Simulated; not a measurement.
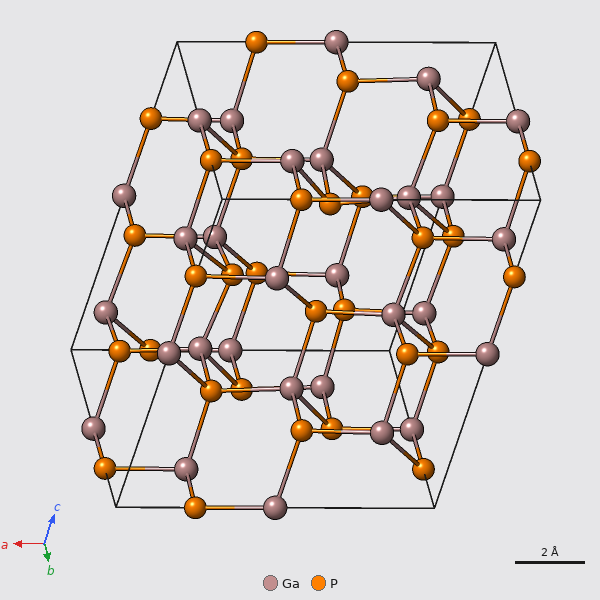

Drawn in the ball-and-stick manner and seen from a general direction. The wireframe shows the supercell. The host is GaP, in a cell of 32 sites, and the cell carries a charge of -2.

Where does the cell differ from the host, and how?

A gallium vacancy. Around the empty site lie four P at about 2.2 Å.

Level of theory and settings: DFT PBE, scalar-relativistic, plane waves, PAW, a plane-wave cutoff of 420 eV, a 2×2×2 k-point grid, Gaussian smearing of 0.01 eV, collinear spins.

Is there a net spin in the supercell?

Yes, a net moment of 0.2 μB per cell in this solution, though bands are partly filled on the k-mesh, so it needn't be a moment of the defect.

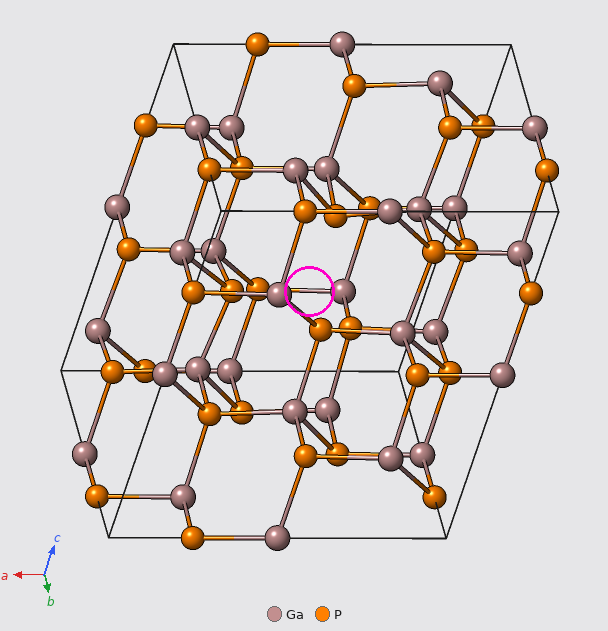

The same cell with a ring at the defect's site.

The atoms were relaxed in the host's cell with DFT PBE, scalar-relativistic, plane waves, PAW.

Cost: the PBE relaxation behind this (31 atoms in its input) needed 37 s of wall time on 4 threads of Intel Xeon Platinum 8488C (Sapphire Rapids), with a peak memory of 2.4 GiB. The machine was shared, so the time is rough. The program was a development build.
